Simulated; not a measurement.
## A point defect in InGaP2: an electron-density study

Supercell: a = 8.11 Å, b = 13.47 Å, c = 14.05 Å, α = 85.02°, β = 90.00°, γ = 81.35°.

Method: DFT PBE, scalar-relativistic, plane waves, PAW.

Core electrons are frozen (PAW), so the maps are meaningful between the atoms, not at the nuclei.

### 1. The defect

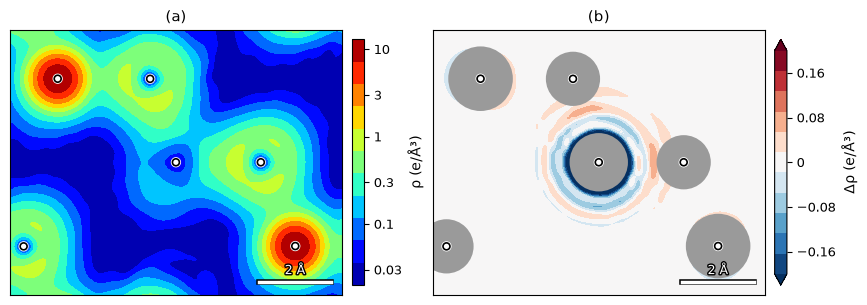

A point defect in InGaP2, in a 64-site supercell (relaxed): (a) valence pseudo-density and (b) its difference from the perfect crystal, on a plane through the defect site (centre) and two of its neighbours; periodic copies of the defect may show near the edges. Circles mark nuclei; grey discs cover the cores in (b).

Host space group R3m; k mesh 2×1×1, Gaussian smearing of 0.05 eV; spin-polarised. The host cell comes from a database of computed structures, not from a measurement. Periodic copies of the defect are only 8.1 Å apart, so its states may overlap. The defect started at one place with small seeded moments; other sites and spin states weren't tried.

Q: Which defect is it: a phosphorus vacancy, Al on a gallium site or a gallium vacancy?

A: Al on a gallium site: the site holds an atom whose density differs from that of its host twins. Counted by group, the number of valence electrons is unchanged (the map also holds any semicore shells that the PAW files keep).

### 2. States near the Fermi level

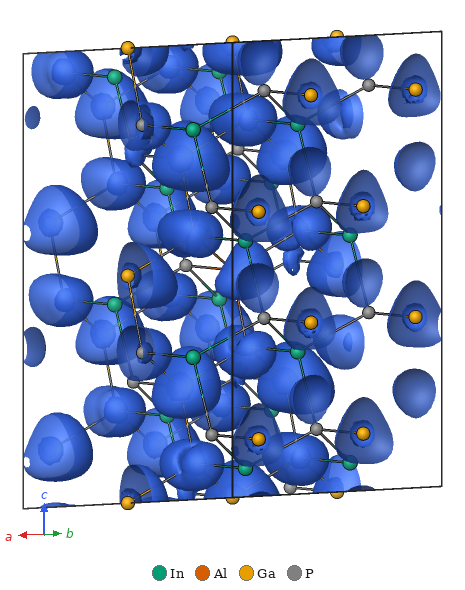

*Al on a gallium site in InGaP2 (64-site supercell, relaxed). Density of the Kohn–Sham states between +0.28 and +0.89 eV from the Fermi level (set midway between the highest filled and lowest empty level), scaled to one electron: blue surface at 0.002 1/Å³, in the supercell (defect at the centre) seen along [110].*

Q: Describe this state.

A: The summed density of these states is spread like a band state of the host: under 10 % of it stands above the even share that like atoms far from the site hold, and about 10 % lies on the five atoms within 2.5 Å of the site, out of 64.
- Shares are sums over atomic cells sized by the Bader volumes.
- Projected on a minimal set of atomic orbitals, a measure other than the cells, its character is Ga 4s (35 %), P 3s (30 %) and Ga 4p (15 %).
- The window holds 2 spin-orbitals, empty.
- The perfect supercell's gap on this k mesh is 0.6 eV (semilocal functionals narrow gaps, and a coarse mesh can miss the band edges).

### 3. Changing the charge

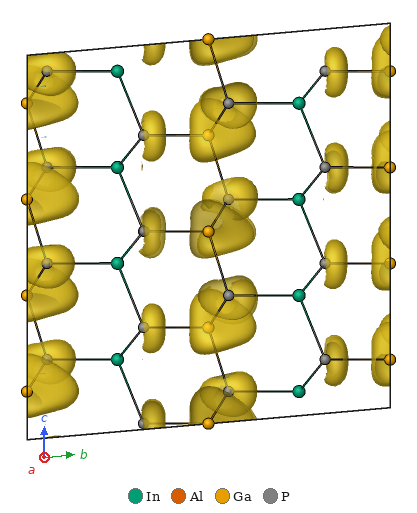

*Al on a gallium site in InGaP2 (64-site supercell, charge −1 at the neutral defect's positions). Change of density from the neutral defect, for each electron added, positive where density is gained: yellow surfaces at +0.0015 and cyan ones at −0.0015 1/Å³, in the supercell (defect at the centre) seen along the a axis (the regions close to the nuclei are left out). Cores are masked to 0.9 Å (In), 0.8 Å (Al), 0.8 Å (Ga) and 0.8 Å (P).*

Host space group R3m; k mesh 2×1×1, Gaussian smearing of 0.05 eV; spin-polarised; the charge is compensated by a uniform background, with no correction for the cell's size. The host cell comes from a database of computed structures, not from a measurement. Periodic copies of the defect are only 8.1 Å apart, so its states may overlap. The defect started at one place with small seeded moments; other sites and spin states weren't tried.

Q: Does the defect hold the charge?

A: The map is the change of the whole density, so it holds the host's screening as well as the carrier: under 10 % of it stands above the even share that like atoms far from the site hold, and about 10 % lies on the five atoms within 2.5 Å of the site, out of 64.
Shares are sums over atomic cells sized by the Bader volumes.
Neither charge state keeps a moment in this calculation; in the one with an odd electron count both spins share partly filled bands, which isn't shown to be the ground state.
The charged cell has no gap at its Fermi level and the moment changes by less than the charge: the charge is exchanged largely with partly filled bands or levels, so in this small cell it isn't a clean charge state of the defect, whatever the isolated defect does.

Timing: 5 timed runs behind this (inputs of 64 atoms) needed 25 s to 4.5 min of wall time each (median 4.3 min), on 8 threads of Arm Neoverse N1. Launch command: `dft run input.yaml --threads 8 --pin off --max-ram 16384MiB --backend cpu --events-out ev --progress --plain --runs-dir out`. The machines were shared, so the times are rough. The program was a development build.
